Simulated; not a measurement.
A periodic structure is given below.

```cif
data_structure
_symmetry_space_group_name_H-M 'P 63/m m c'
_symmetry_Int_Tables_number 194
_cell_length_a 4.0134
_cell_length_b 4.0134
_cell_length_c 39.3418
_cell_angle_alpha 90.000
_cell_angle_beta 90.000
_cell_angle_gamma 120.000
_cell_volume 548.79
loop_
_atom_site_label
_atom_site_type_symbol
_atom_site_symmetry_multiplicity
_atom_site_Wyckoff_symbol
_atom_site_fract_x
_atom_site_fract_y
_atom_site_fract_z
_atom_site_occupancy
Ge1 Ge 4 f 0.66667 0.33333 0.88550 1
Ge2 Ge 4 e 0.00000 0.00000 0.78147 1
Ge3 Ge 4 f 0.33333 0.66667 0.86471 1
Ge4 Ge 4 f 0.33333 0.66667 0.80234 1
Ge5 Ge 4 e 0.00000 0.00000 0.96877 1
Ge6 Ge 4 f 0.66667 0.33333 0.94795 1
```

Characterise the structure given above.

The element is germanium. The symmetry is that of P6_3/mmc (No. 194), on a primitive hexagonal lattice. The cell holds 24 atoms. The coordination shell of Ge holds four Ge in a tetrahedral arrangement at 2.45 to 2.48 Å. The bonds build a three-dimensional framework.

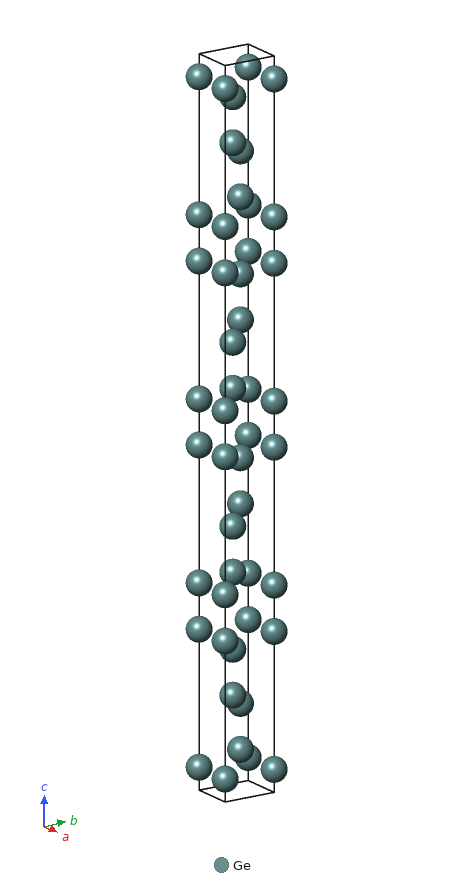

An orthographic spheres-only view of the structure, slightly off an axis. The frame is the conventional unit cell; atoms at its boundary are shown with their periodic copies. Colours: germanium teal.

Its origin is a structure based on an entry of the Crystallography Open Database. Earlier steps of the study may have refined or changed the cell and positions. It went into a calculation with the program.

Time and hardware: a run of the PBEsol single point behind this (24 atoms in its input) took 7.2 min (wall time) on 2 threads of AMD EPYC 7R43 (Zen 3), with a peak memory of 4.6 GiB. The command was `dft run input.yaml --threads 2 --pin off --max-ram 5120MiB --backend cpu --events-out ev --progress --plain --runs-dir out`. The host was shared, so the time is rough. The program was a development build.
